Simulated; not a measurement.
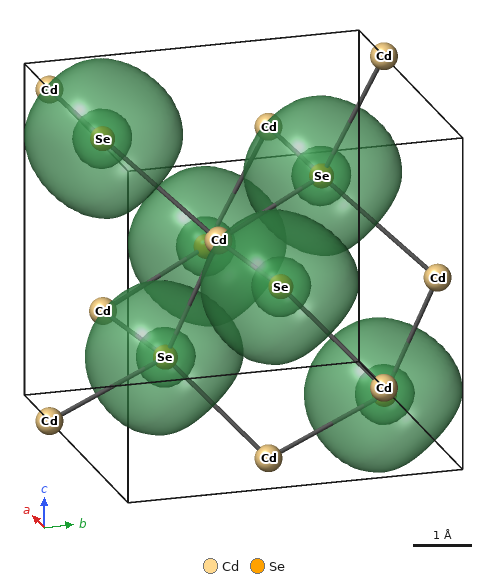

Figure 1: CdSe. Isosurface of the electron localisation function at 0.6 (green), seen at an oblique angle. Only the valence region is drawn (cores and ρ < 0.01 e/Å³ removed). Sticks mark near contacts.

Space group C222₁; a cell that goes back to a database of computed crystals (as listed there, or changed since), not necessarily the ambient phase; not relaxed (largest force 1.0 eV/Å).

These are results of DFT PBEsol, scalar-relativistic, plane waves, PAW, not measurements.

Core electrons are frozen (PAW), and the valence fields are smoothed inside the atomic spheres.

```yaml
crystal:
  lattice:
    - [0.00000, -6.08262, 0.00000]
    - [0.00000, 0.00000, -6.08262]
    - [6.08262, 0.00000, 0.00000]
  atoms:
    - { symbol: Cd, position: [0.24151, 0.00000, 0.50000] }
    - { symbol: Cd, position: [0.74151, 0.50000, 0.50000] }
    - { symbol: Cd, position: [0.75849, 0.00000, 0.00000] }
    - { symbol: Cd, position: [0.25849, 0.50000, 0.00000] }
    - { symbol: Se, position: [0.50000, 0.26644, 0.25000] }
    - { symbol: Se, position: [0.00000, 0.76644, 0.25000] }
    - { symbol: Se, position: [0.00000, 0.23356, 0.75000] }
    - { symbol: Se, position: [0.50000, 0.73356, 0.75000] }
```

Identify the bonds, lone pairs and shells in this picture.

The ELF exceeds this value in four regions wrapped around Se (the valence shell of each), counted in one cell of 8 atoms. Regions shared between cells count once. Along the contacts the grid gives the following. Cd–Se (2.55 Å): the ELF is about 0.40 at the midpoint. Cd–Se (2.72 Å): the ELF is about 0.40 at the midpoint and 0.15 at its lowest between the atoms.

Run time: the PBEsol single point behind this (4 atoms in its input) took 92 s of wall time on one thread of Arm Neoverse N1, with a peak memory of 0.52 GiB. The command was `dft run input.yaml --threads 1 --pin off --max-ram 2048MiB --backend cpu --events-out ev --progress --plain --runs-dir out`. The host was shared, and the program was a development build.
